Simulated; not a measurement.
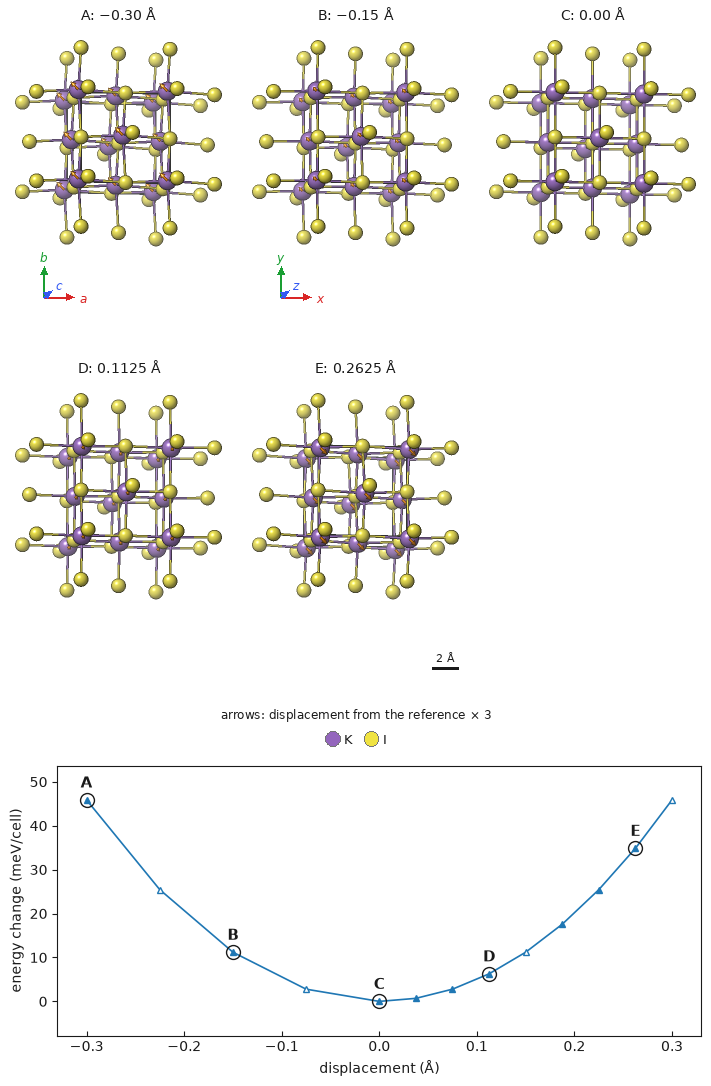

Crystalline KI (Fm-3m): the whole K sublattice is shifted rigidly, along Cartesian [1 -1 0], all else fixed. The lettered frames are marked on the plot. Hollow markers are points alike by symmetry, not computed again. The picture is a ball-and-stick view of the conventional cell (4 times the calculation's cell), seen along the c axis, with a slight tilt. Orange arrows: displacements from the reference. Lengths and directions refer to the drawn axes.

Method: DFT PBEsol, scalar-relativistic, plane waves, PAW. Settings: plane-wave cutoff 420 eV; k-point mesh 6 × 6 × 6; occupations gaussian; smearing width 0.05 eV; no spin polarisation. Energies (free energies at the smearing named) are counted from the cell as listed in its source, which wasn't relaxed.

Question: Read off the main features of the energy profile.

Answer: The lowest computed point lies at the displacement 0.00 Å (0.0 meV/cell). The end points stand at 45.9 meV/cell (−0.30 Å) and 45.9 meV/cell (0.30 Å). A fit over the points gives a curvature at zero of about 0.99 eV/Å² per cell. The well is symmetric. At the highest point the shortest interatomic distance is 3.32 Å, against 3.52 Å in the reference. The distortion takes the space group from Fm-3m to Imm2.

The computed points:

| displacement (Å) | energy change (meV/cell) |
| --- | --- |
| −0.3000 | 45.9 |
| −0.2250 | 25.4 |
| −0.1500 | 11.2 |
| −0.0750 | 2.8 |
| 0.0000 | 0.0 |
| 0.0375 | 0.7 |
| 0.0750 | 2.8 |
| 0.1125 | 6.3 |
| 0.1500 | 11.2 |
| 0.1875 | 17.6 |
| 0.2250 | 25.4 |
| 0.2625 | 34.9 |
| 0.3000 | 45.9 |

Points that are alike by symmetry were computed once.

Cost: 9 of the runs behind this (PBEsol single point; inputs of 2 atoms) took 1.1 to 3.8 s of wall time each (median 3.2 s), on one thread (processor not recorded). Launch command: `dft run input.yaml --threads 1 --pin off --max-ram 1228MiB --backend cpu --events-out ev --progress --plain --runs-dir out`. The program was a development build.
